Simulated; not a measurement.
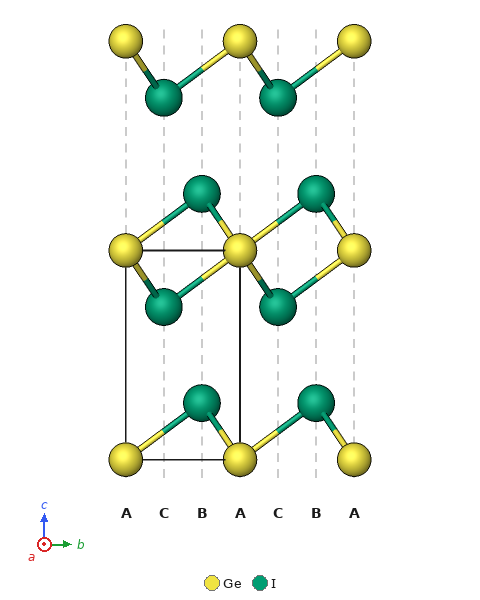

The picture looks along a close-packed row of the hexagonal mesh; c points upwards. The dashed lines mark the three columns A (0, 0), B (1/3, 2/3) and C (2/3, 1/3). The sequence starts with the first layer at or above the cell's origin.

GeI2 (space group P-3m1, No. 164). Coordinates: the geometry relaxed at a target pressure of 3 GPa with DFT PBEsol, scalar-relativistic, plane waves, PAW.

### Give the sequence of layers in one repeat, with element and column.

Ge(A) – I(B) – I(C) (three layers in 6.45 Å).

### How are the I layers alone stacked?

I layers alone: BC, the hexagonal close-packed type.

### Which positions between or in the I layers do the other atoms fill?

Ge: one octahedral site in each hexagonal cell. One of the two gaps between I layers is empty, 2.96 Å wide.

### What short polytype symbol fits?

Polytype symbol 1T, the symbol of a layered MX2 polytype (number of slabs in the repeat and lattice).

Run time: the run behind this (3 atoms in its input) needed 23 s of wall time on one thread (processor not recorded). The program was a development build.
